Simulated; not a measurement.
# Calculations on InSb

## 1. A change

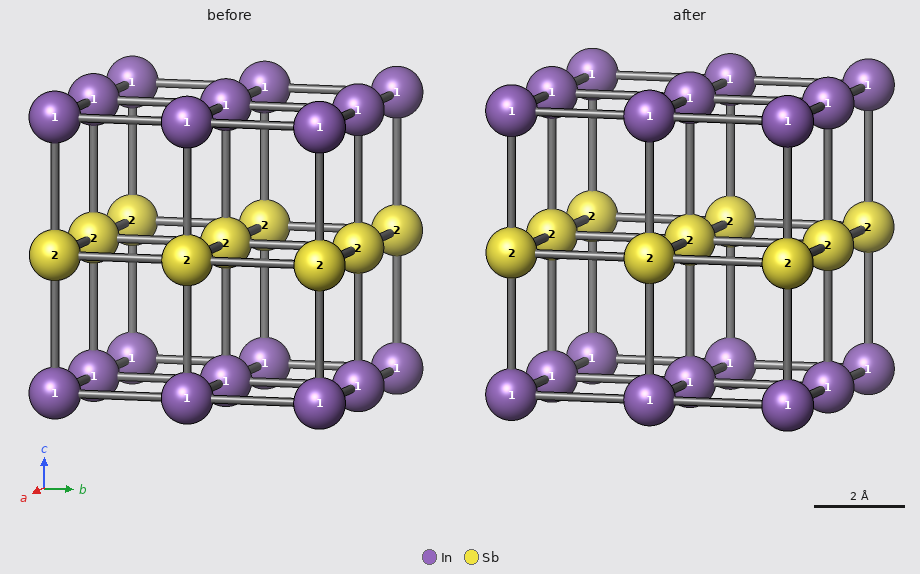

Left: a symmetric starting cell of InSb. Right: the same structure after one change, at the same scale. A ball-and-stick model of the cell of the calculation, repeated 2 × 2 × 1 with one cell outlined, seen slightly off an axis.

All numbers below come from DFT PBE, scalar-relativistic, plane waves, PAW. (plane-wave cutoff 420 eV; k-point mesh 14 × 14 × 8; occupations gaussian; smearing width 0.1 eV; no spin polarisation)

**What distinguishes the right structure from the left one?**

The cell is strained by +2.8 % along c and +4.3 % across it (volume +11.9 %), the atoms keeping their fractional coordinates. No relaxation follows. The starting cell wasn't computed here and needn't be at equilibrium, so the pressure needn't be due to the change alone.

**What does the change do?**

Near-neighbour distances before and after: In–In 3.077 → 3.210 Å, Sb–Sb 3.077 → 3.210 Å, In–Sb 3.108 → 3.196 Å. The space group stays P4/mmm (No. 123). The pressure is −3.4 GPa (not all of it need come from the change, since the unchanged cell can be under pressure at this level too). The principal stresses (compression positive) are −2.7 GPa along c and −3.7 GPa across it. All forces vanish by symmetry.

## 2. A change

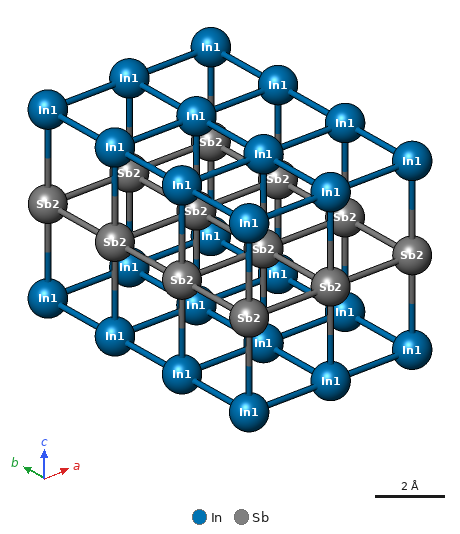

Reference structure: a symmetric starting cell of InSb. Style: ball-and-stick. Shown: the cell of the calculation, repeated 2 × 3 × 1 with one cell outlined, from a free direction.

These are results of DFT r2SCAN, scalar-relativistic, plane waves, PAW, not measurements. (plane-wave cutoff 500 eV; k-point mesh 14 × 14 × 8; occupations gaussian; smearing width 0.1 eV; no spin polarisation)

Change: The cell is strained by +0.1 % along c and −2.9 % across it (volume −5.7 %), the atoms keeping their fractional coordinates. No relaxation follows. The starting cell wasn't computed here and needn't be at equilibrium, so the pressure needn't be due to the change alone.

### Predict the response.

The pressure is 2.5 GPa (not all of it need come from the change, since the unchanged cell can be under pressure at this level too). The principal stresses (compression positive) are −0.1 GPa along c and 3.7 GPa across it. All forces vanish by symmetry. Near-neighbour distances before and after: In–In 3.077 → 2.987 Å, Sb–Sb 3.077 → 2.987 Å. The space group stays P4/mmm (No. 123).

Drawn alike, the variant:

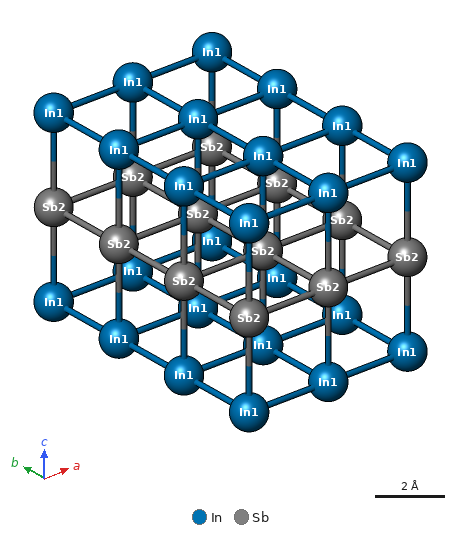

## 3. Distortion

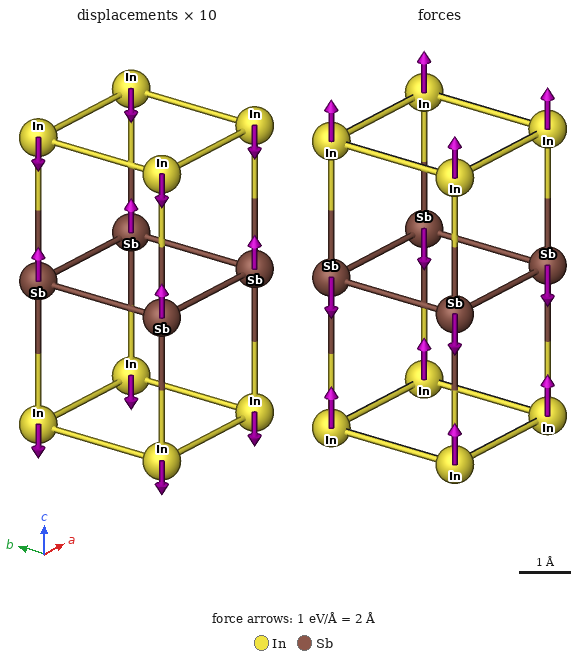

Left: a symmetric starting cell of InSb, with purple arrows for the displacements applied to it. Right: the displaced structure with the computed forces. Style: ball-and-stick. Shown: the cell of the calculation, from a free direction.

Computed with an electronic-structure code, DFT PBE, scalar-relativistic, plane waves, PAW. (plane-wave cutoff 420 eV; k-point mesh 12 × 12 × 6; occupations gaussian; smearing width 0.1 eV; no spin polarisation)

**Describe the distortion and the response.**

Atoms are displaced by 0.08 Å: In 0.08 Å along −c, Sb 0.08 Å along +c. No relaxation follows. The starting cell wasn't computed here and needn't be at equilibrium, so the pressure needn't be due to the change alone. Some distances before and after: In–Sb 3.108 → 2.958 to 3.258 Å. The space group (tolerance 0.01 Å) goes from P4/mmm (No. 123) to P4mm (No. 99). The pressure is 0.8 GPa (not all of it need come from the change, since the unchanged cell can be under pressure at this level too). The principal stresses (compression positive) are 1.7 GPa along c and 0.3 GPa across it. The largest forces, 0.45 eV/Å, act on In and Sb; on the Sb atom it points along −c. The forces point straight back along the displacements (cosine −1.00).

Wall times with 2 atoms in the input: PBE single point (2 runs), 25 to 28 s each; r2SCAN single point, 39 s. They ran on one thread (processor not recorded). Launch command: `dft run input.yaml --threads 1 --pin off --max-ram 1331MiB --backend cpu --events-out ev --progress --plain --runs-dir out`. This isn't a like-for-like benchmark. The program was a development build.
